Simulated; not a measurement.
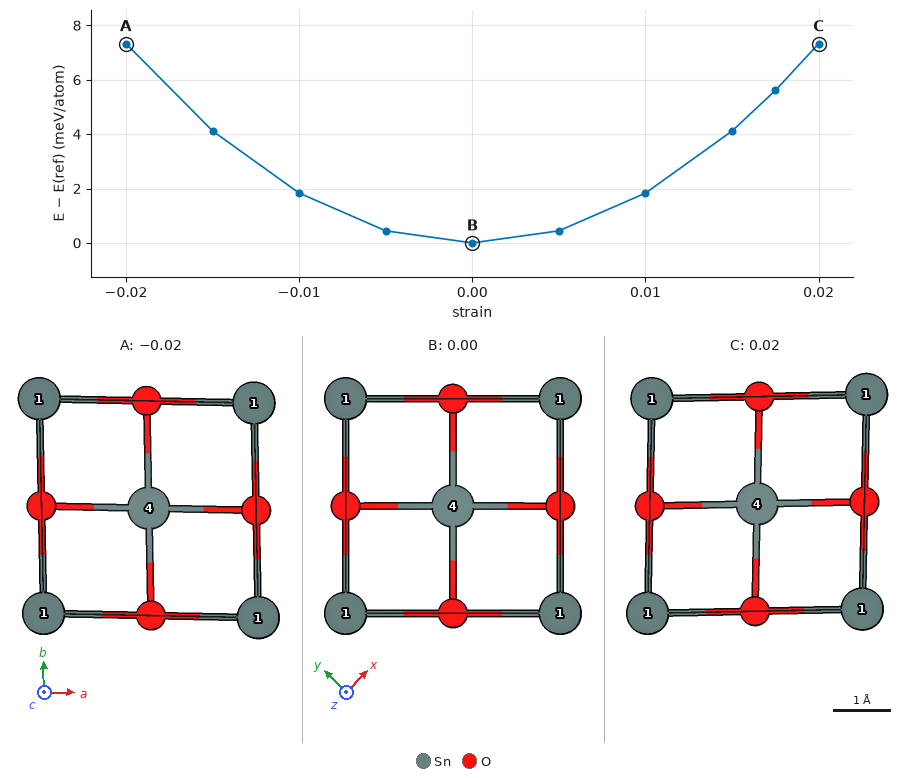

A scan of a crystal of SnO (Cmce): the cell is strained along x and oppositely along y, with the atoms kept at their fractional coordinates. x, y and z are the Cartesian axes of the input. The lettered frames are marked on the plot. A ball-and-stick model of the cell of the calculation, seen along the c axis.

All numbers below come from an electronic-structure code, DFT PBEsol, scalar-relativistic, plane waves, PAW. Settings: plane-wave cutoff 420 eV; k-point mesh 10 × 10 × 4; occupations gaussian; smearing width 0.15 eV; no spin polarisation. Energies (free energies at the smearing named) are counted from the relaxed crystal.

### Read off the main features of the energy profile.

Of the computed points the lowest is at the strain 0.00, 0.00 meV/atom. The end points stand at 7.33 meV/atom (−0.02) and 7.32 meV/atom (0.02). The curvature at zero strain, (1/V) d²E/dε², is about 340 GPa; it is C₁₁ + C₂₂ − 2C₁₂ with clamped ions. The distortion keeps the space group Cmce. At the strain −0.02 the cell of the drawing goes a 3.805 → 3.806 Å, b 3.805 → 3.806 Å, γ 90.0° → 92.3°.

Limits of the set-up: without a dispersion correction the spacing of layers or molecules that only dispersion holds together is unreliable.

Cost: 10 of the runs behind this (PBEsol single point; inputs of 8 atoms) took 42 to 64 s of wall time each (median 46 s), on 2 threads of AMD EPYC (Zen 3) or Intel Xeon at 2.5 GHz (Skylake/Cascade Lake). Launch command: `dft run input.yaml --threads 2 --pin off --max-ram 5120MiB --backend cpu --events-out ev --progress --plain --runs-dir out`. The hosts were shared with other jobs. The program was a development build.
